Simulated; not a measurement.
System: AgBr (space group Fm-3m).

Computed with an electronic-structure code: plane-wave DFT, no spin polarisation; energies at scaled volumes of the given cell, shape and fractions fixed, counted from the fit's minimum, third-order Birch-Murnaghan fit. All runs: no spin polarisation.

| setting | value |
| --- | --- |
| k mesh | 8×8×8 |
| occupations | Fermi–Dirac |
| smearing width | 0.05 eV |
| potentials | built-in PAW |
| wave cutoff | 420 eV |
| density cutoff | 1680 eV |

Describe the result: the energy against volume, with one curve for each functional. The cases: BLYP + D4; PBE.

The fitted equilibrium volumes, smallest first, are BLYP + D4 24.24, PBE 24.91 Å³/atom. The fitted bulk moduli, smallest first, are PBE 38.7, BLYP + D4 45.7 GPa.

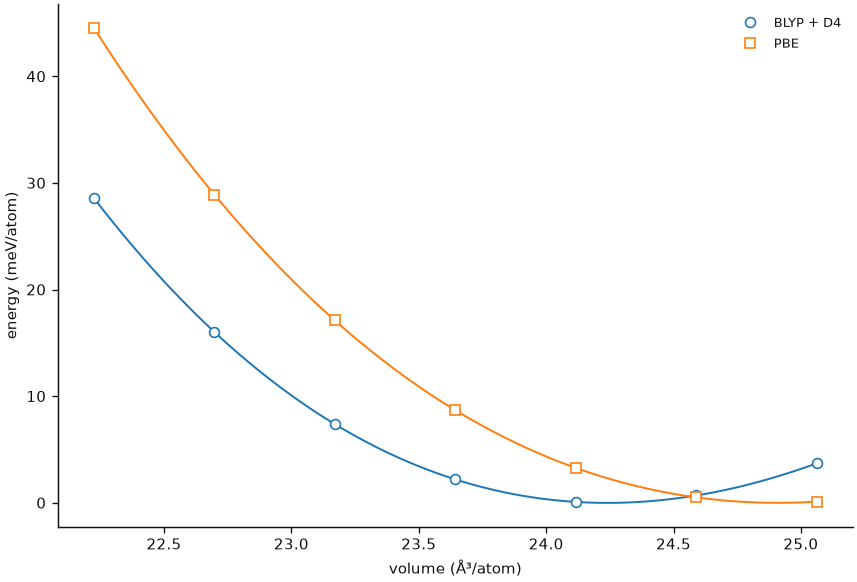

Limits of the calculation: the functional was run on potentials made for another functional (BLYP + D4).

Cost: 16 timed runs behind this (inputs of 2 atoms) needed 0.69 to 6.4 s of wall time each (median 0.86 s), on 2 threads of AMD EPYC 7B13 (Zen 3). The hosts were shared, so the times are rough. The program was a development build.
